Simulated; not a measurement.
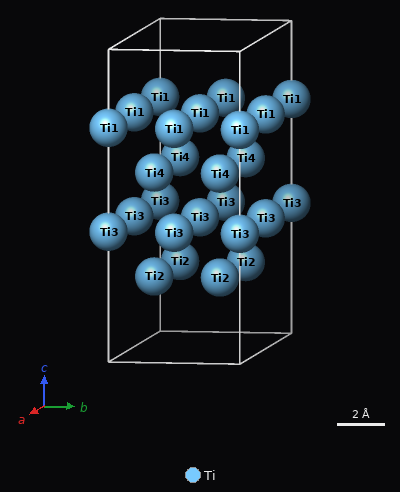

The structure (spheres-only view of the 2 × 2 repeat of the cell, with the vacuum cut short, seen slightly off an axis; atoms are numbered from 1 in the order of the input). An atom can appear more than once, as a periodic image.

Single-point calculation, with input and output: Ti

System: Ti (Cmme, 4 atoms in the cell).
Method: DFT r2SCAN, scalar-relativistic, plane waves, PAW, no spin polarisation.

The structure derives from an entry of the Crystallography Open Database. It belongs to a series of runs on one base structure; here: the crystal opened by +4.50 A across the cut. Figures and captions count atoms from 1; the log counts them from 0 in places.

Log:
```
Engine: dft, x86_64-unknown-linux-gnu
Pseudopotentials: kind: paw
Pseudopotential: Ti, paw, valence charge 12, recommended cutoff 500 eV (meta_gga), Ti.paw
Functional definition: r2SCAN
  parameter k0 = 0.174
  parameter k1 = 0.065
  parameter a1 = 4.9479
  exchange = r2scan_x(k0 = k0, k1 = k1, a1 = a1)
  correlation = r2scan_c
Crystal: 4 atoms, lattice volume = 104.979 Å³
Basis set: ecut = 500 eV, 2623 PW (Γ), exchange–correlation on 96×96×432 points (64 copies of the dense FFT grid, shifted against one another)
Bands: 29, of which v1, the nominal top of the filled ones, is band 24 counted from 1 (23 counted from 0)
Symmetry: 8 space group operations
Space group: Cmme (ITA 67), of the structure as read, at distance tolerance 4.7e-5 Å
k-points: 243 of 1445
Non-local potential: Ti, projectors of the file, l = 0: 3, l = 1: 2, l = 2: 3, l = 3: 1
PAW form: soft (Blöchl's): semilocal exchange-correlation on the pseudo side does not see the compensation charge
PAW frozen core: Ti, regenerated for the run's functional (the file was generated under x = pbe(κ = 0.804, μ = 0.2195149727645171), c = pbe(β = 0.06672455060314922))
PAW one-centre angular grid: Ti, 590 points (default); XC on 160 Gauss nodes
Initial density: superposition of atomic densities (neutral atoms: chi_scale 0, normalization atom), corrected by the library's trained network
Initial wavefunctions: pseudopotential atomic-orbital guess
Functional: x = r2scan, c = r2scan; τ floored in thin density (d = 2e-4 eV/Å³)
SCF iter   1: F=—  HF=-10015.012313 eV  |F-HF|=—  |Δ(HF+E_count)|=         —  Δρ=1.71e-2  dr2=1.51e0  dr2_τ=3.42e-2  ethr=1.77e-3  ⟨swp⟩=5.9  Hψ=30012  notcnv=0
preconditioner: auto → LDOS  [metal: Δε(μ)=0.002 eV  Ē_g=2.192 eV  σ=0.150 eV  W_gap=0.01  n_scr=22 (ndim 8)  ℏωp=14.5 eV  f_vac=0.231  D(μ)=10.22/eV (n_scr^D=122)  β→1.0]
SCF iter   2: F=—  HF=-10015.055894 eV  |F-HF|=—  |Δ(HF+E_count)|=   4.36e-2  Δρ=9.51e-3  dr2=1.25e-1  dr2_τ=1.29e-2  ethr=1.77e-3  ⟨swp⟩=2.8  Hψ=14725  notcnv=0  defer=16
SCF iter   3: F=—  HF=-10015.051035 eV  |F-HF|=—  |Δ(HF+E_count)|=   4.86e-3  Δρ=2.80e-3  dr2=1.47e-2  dr2_τ=3.69e-4  ethr=2.61e-4  ⟨swp⟩=2.8  Hψ=13441  notcnv=0  defer=16
SCF iter   4: F=—  HF=-10015.049428 eV  |F-HF|=—  |Δ(HF+E_count)|=   1.61e-3  Δρ=8.34e-4  dr2=2.08e-3  dr2_τ=4.06e-5  ethr=3.06e-5  ⟨swp⟩=2.0  Hψ=8734  notcnv=0  defer=16
SCF iter   5: F=—  HF=-10015.049765 eV  |F-HF|=—  |Δ(HF+E_count)|=   3.38e-4  Δρ=1.79e-4  dr2=1.51e-4  dr2_τ=1.28e-6  ethr=4.33e-6  ⟨swp⟩=2.0  Hψ=8354  notcnv=0  defer=16
SCF iter   6: F=—  HF=-10015.049815 eV  |F-HF|=—  |Δ(HF+E_count)|=   4.97e-5  Δρ=1.19e-4  dr2=3.80e-5  dr2_τ=5.13e-7  ethr=3.14e-7  ⟨swp⟩=2.1  Hψ=9434  notcnv=0  defer=16
SCF iter   7: F=—  HF=-10015.049817 eV  |F-HF|=—  |Δ(HF+E_count)|=   2.38e-6  Δρ=5.39e-5  dr2=1.42e-5  dr2_τ=1.36e-7  ethr=7.92e-8  ⟨swp⟩=2.0  Hψ=10201  notcnv=0  defer=16
SCF iter   8: F=—  HF=-10015.049818 eV  |F-HF|=—  |Δ(HF+E_count)|=   4.98e-7  Δρ=1.97e-5  dr2=6.32e-7  dr2_τ=1.73e-8  ethr=2.97e-8  ⟨swp⟩=2.1  Hψ=9163  notcnv=0  defer=16
SCF iter   9: F=—  HF=-10015.049818 eV  |F-HF|=—  |Δ(HF+E_count)|=   6.06e-7  Δρ=9.82e-6  dr2=4.48e-7  dr2_τ=4.03e-9  ethr=2.08e-10  ⟨swp⟩=13.6  Hψ=55124  notcnv=0
SCF iter  10: F=-10015.049818 eV  HF=-10015.049818 eV  |F-HF|=6.51e-8  |Δ(HF+E_count)|=   4.44e-8  Δρ=3.70e-6  dr2=7.75e-8  dr2_τ=2.45e-10  ethr=2.08e-10  ⟨swp⟩=8.0  Hψ=44577  notcnv=0
SCF 1 converged in 10 iterations: F = -10015.049818 eV  dr2 = 7.75e-8
  greatest PAW one-centre occupation: 1.000 electrons in one spin orbital (limit 2), on the Ti atom at site 1 (counted from 0), in its partial waves of l = 1
```

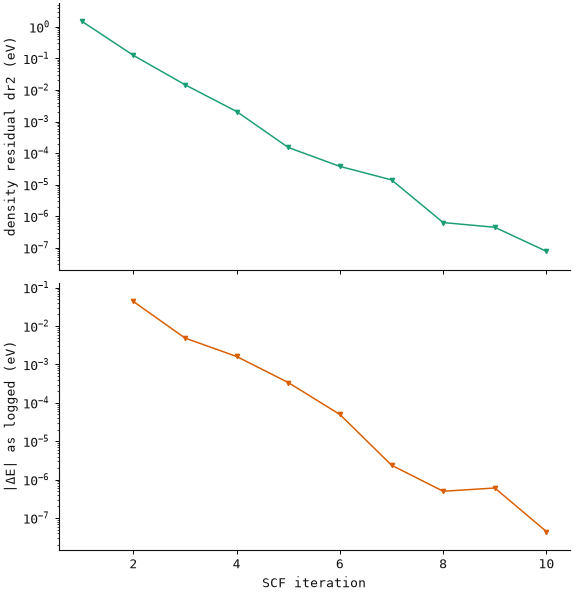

Convergence of the self-consistent field: density residual dr2 and size of the energy change against the SCF iteration. The residual falls at every step.

```
SCF converged after 10 iterations
Free energy (F): -10015.049818 eV
Harris-Foulkes:  -10015.049818 eV  (|F-HF|=6.51e-8)
Internal energy: -10014.932446 eV  (E = F + TS)
E sigma→0 (E₀):  -10014.991132 eV
Entropy (-TS):   -0.117373 eV (-29.343 meV/atom)
Fermi energy:    7.482438 eV
--- Per-component energies (eV) ---
  E_band       = -955.752866
  E_kinetic    = 1083.888447
  E_local      = -10597.708406  (includes V_loc(G=0)·N_el)
  E_nonlocal   = 32.188635
  E_hartree    = 4868.050042
  E_xc         = -367.287112
  E_vxc        = -525.433223  (∫ρ·V_xc dr)
  E_paw        = -4227.492170  (= ΣΔE_a)
  E_vpaw       = -721.452614  (= ΣTr[D̂ρ^β])
  E_aug_tail   = 0.000392  (compensation charges beyond the density's cutoff)
  E_vtau       = 36.644351  (kinetic-family band-sum trace: ∫τ·v_τ [+ j·A + Jᵃ·Aᵃ] dr)
  E_ewald      = -805.558446
  E_core_change = -1.013829  (= ΣΔE_core)
  E_smearing   = -0.117373  (= −TS)
  E_closure    = -0.000000  (closes the sum)
  Σ components = -10015.049818   (vs F -10015.049818, Δ=0.00e0)
--- Forces (eV/Å), atoms counted from 1 ---
  atom   1  Ti     0.00000000    -0.36735283    -0.36735283
  atom   2  Ti     0.00000000     0.36735283     0.36735283
  atom   3  Ti     0.00000000    -0.32203691    -0.32203691
  atom   4  Ti     0.00000000     0.32203691     0.32203691
  max |Σ_I F_I| component: 5.55e-17 eV/Å
--- Stress (GPa, compression-positive) ---
       -4.970004       0.000000       0.000000
        0.000000      -4.947831       0.167919
       -0.000000       0.167919      -4.947831
  P = ⅓ Tr σ = -4.9552 GPa (-49.552 kbar)
--- Band table (eV; the first three rows and the last of 243) ---
  k-point 0: bands = ["-51.7134", "-51.7127", "-51.4610", "-51.3984", "-27.0547", "-27.0054", "-26.6969", "-26.6794", "-26.6763", "-26.5677", "-26.5677", "-26.4365", "-26.4198", "-26.3381", "-26.3131", "-26.3106", "1.5707", "2.5399", "3.7778", "4.7542", "7.2428", "7.2940", "7.4615", "7.7626", "7.9261", "8.1170", "8.1251", "8.4252", "8.4954"]
  k-point 1: bands = ["-51.7134", "-51.7127", "-51.4610", "-51.3984", "-27.0547", "-27.0054", "-26.6970", "-26.6794", "-26.6763", "-26.5677", "-26.5677", "-26.4365", "-26.4198", "-26.3381", "-26.3131", "-26.3106", "1.5715", "2.5360", "3.7862", "4.7493", "7.2428", "7.2899", "7.4615", "7.7133", "7.9261", "8.1250", "8.1825", "8.4252", "8.4954"]
  k-point 2: bands = ["-51.7134", "-51.7127", "-51.4610", "-51.3984", "-27.0547", "-27.0054", "-26.6970", "-26.6794", "-26.6763", "-26.5677", "-26.5677", "-26.4365", "-26.4199", "-26.3381", "-26.3131", "-26.3106", "1.5729", "2.5297", "3.7998", "4.7413", "7.2428", "7.2824", "7.4615", "7.6559", "7.9261", "8.1250", "8.2670", "8.4252", "8.4954"]
  k-point 242: bands = ["-51.6043", "-51.6040", "-51.3473", "-51.3036", "-27.1263", "-27.1228", "-26.9054", "-26.9022", "-26.9004", "-26.8921", "-26.8833", "-26.7918", "-26.6611", "-26.5953", "-26.5456", "-26.3940", "5.2111", "5.4815", "5.5241", "5.6972", "5.7854", "6.1352", "7.1142", "7.4593", "8.2380", "8.7957", "9.3443", "9.4315", "9.4721"]
```

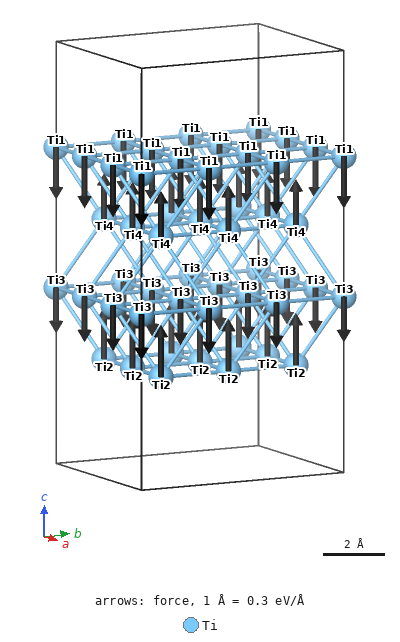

Forces on the atoms as black arrows (ball-and-stick view of the 3 × 3 repeat of the cell, with the vacuum cut short, seen slightly off an axis; atoms are numbered from 1 in the order of the input). The largest act on Ti1, Ti2 (0.52 eV/Å); Ti3, Ti4 (0.46 eV/Å). The geometry is not a stationary point of this energy.

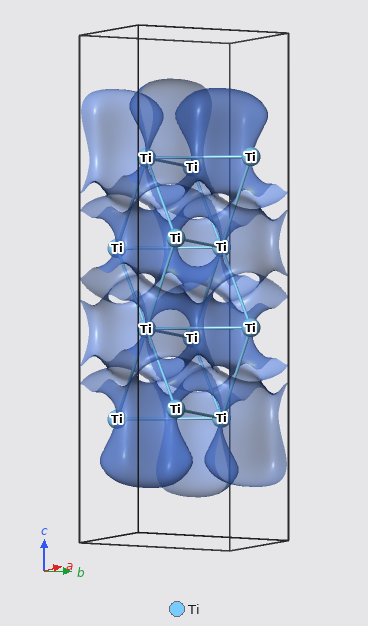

Isosurface of the electron localisation function at 0.45 (blue), seen at an oblique angle. Only the valence region is drawn (cores and ρ < 0.01 e/Å³ removed). Sticks mark near contacts. The outline is the cell set on symmetry axes. The ELF exceeds this value in sheets that run through the cell in two directions, counted in one cell of 8 atoms. Along the contacts the grid gives the following. Ti–Ti (2.84 Å): the ELF is about 0.20 at the midpoint (no shared electron pair). In a PAW calculation such maps are meaningful between the atoms, not at the nuclei.

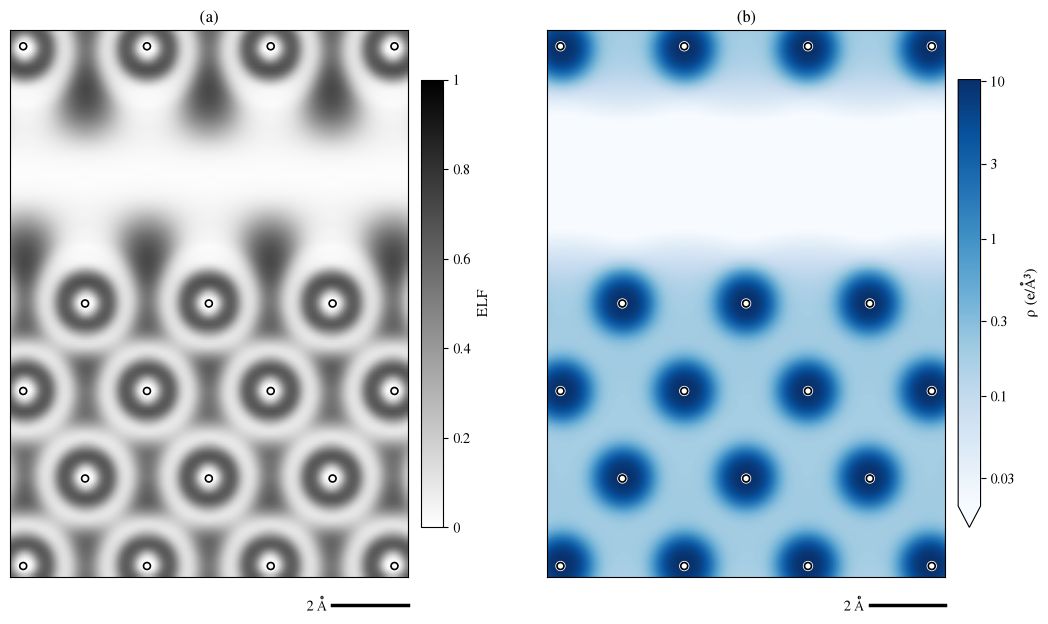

(a) ELF; (b) valence electron density on the (010) plane of the conventional cell. Circles mark the nuclei in the plane (Ti). Atoms in the plane: Ti. Ti–Ti (2.84 Å): the density is about 0.19 e/Å³ at the midpoint; the ELF is about 0.20 at the midpoint; no shared electron pair. Away from the nuclei the density in this plane falls to 0.002 e/Å³ at its lowest. The ELF has a maximum of about 0.65 in the space between the atoms. The strong features right at Ti lie inside the PAW spheres (semicore, d or f shells) and say nothing about bonding.

This output came from the following input.

Input:
```yaml
crystal:
  lattice:
    - [-1.641, 1.641, -1.641]
    - [-1.641, -1.641, 1.641]
    - [0.0, 9.7459805153, 9.7459805153]
  atoms:
    - { symbol: Ti, position: [0.0, 0.0, 0.589319873] }
    - { symbol: Ti, position: [0.5, 0.5, 0.0841885533] }
    - { symbol: Ti, position: [0.0, 0.0, 0.2525656599] }
    - { symbol: Ti, position: [0.5, 0.5, 0.4209427665] }
basis:
  ecutwfc: 500
kpoints:
  mp_grid: { grid: [17, 17, 5] }
hamiltonian:
  xc: r2scan
scf:
  occupations: { method: gaussian, width: 0.15 }
output:
  forces: true
  stress: true
  eigenvalues: true
  write_density: true
  write_potential: true
  elf: true
  volumetric_format: npy
```

Launched with:
```bash
dft run input.yaml --threads 2 --pin off --max-ram 5120MiB --backend cpu --events-out ev --progress --plain --runs-dir out
```

Key numbers:

| quantity | value |
| --- | --- |
| outcome | converged |
| space group (tolerance 0.01 Å) | Cmme (67) |
| electrons treated | 48 |
| free energy | −10015.0498 eV |
| Fermi energy | 7.482 eV |
| gap on the k-point mesh | none (metallic) |
| pressure | −4.96 GPa |
| largest force (length of the vector) | 0.520 eV/Å |
| hardware | 2 threads of Intel Xeon (Sapphire Rapids), 32 GiB of memory available, shared host |
| wall time | 63 s (CPU time 2.1 min) |
| peak memory | 1.1 GiB |
